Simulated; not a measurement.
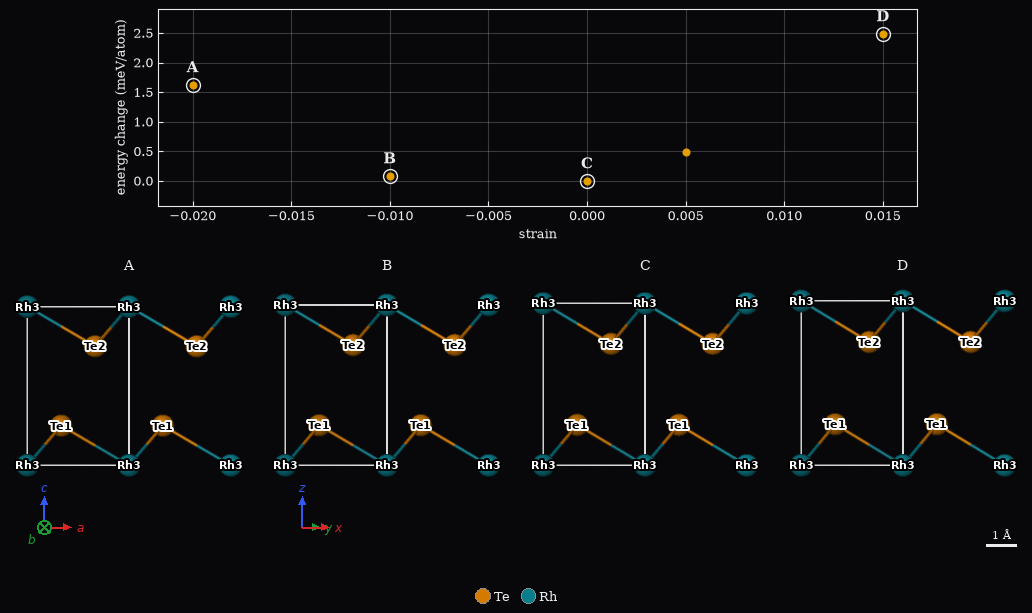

Crystalline Te$_{2}$Rh (P-3m1): the cell is strained along z alone, with the atoms kept at their fractional coordinates. x, y and z are the Cartesian axes of the input. The lettered frames are marked on the plot. The picture is a ball-and-stick view of the cell of the calculation, repeated 2 × 2 × 1 with one cell outlined, seen along the b axis.

Level of theory: DFT PBE+D3(BJ), scalar-relativistic, plane waves, PAW. Set-up: plane-wave cutoff 420 eV; k-point mesh 15 × 15 × 10; occupations gaussian; smearing width 0.15 eV; no spin polarisation. Energies (free energies at the smearing named) are counted from the cell as listed in its source, which wasn't relaxed.

What does the scan show?

Of the computed points the lowest is at the strain 0.00, 0.00 meV/atom. At the ends of the scan the energy is 1.63 meV/atom (−0.02) and 2.49 meV/atom (0.015). The curvature at zero strain, (1/V) d²E/dε², is about 94 GPa; it is C₃₃ with clamped ions. The distortion keeps the space group P-3m1. At the strain −0.02 the cell of the drawing goes c 5.410 → 5.302 Å.

The computed points:

```csv
strain,energy change (meV/atom)
−0.020,1.63
−0.010,0.09
0.000,0.00
0.005,0.49
0.015,2.49
```

Time and hardware: 5 of the runs behind this (PBE+D3(BJ) single point; inputs of 3 atoms) took 26 to 28 s of wall time each (median 27 s), on one thread (processor not recorded). Launch command: `dft run input.yaml --threads 1 --pin off --max-ram 1228MiB --backend cpu --events-out ev --progress --plain --runs-dir out`. The program was a development build.
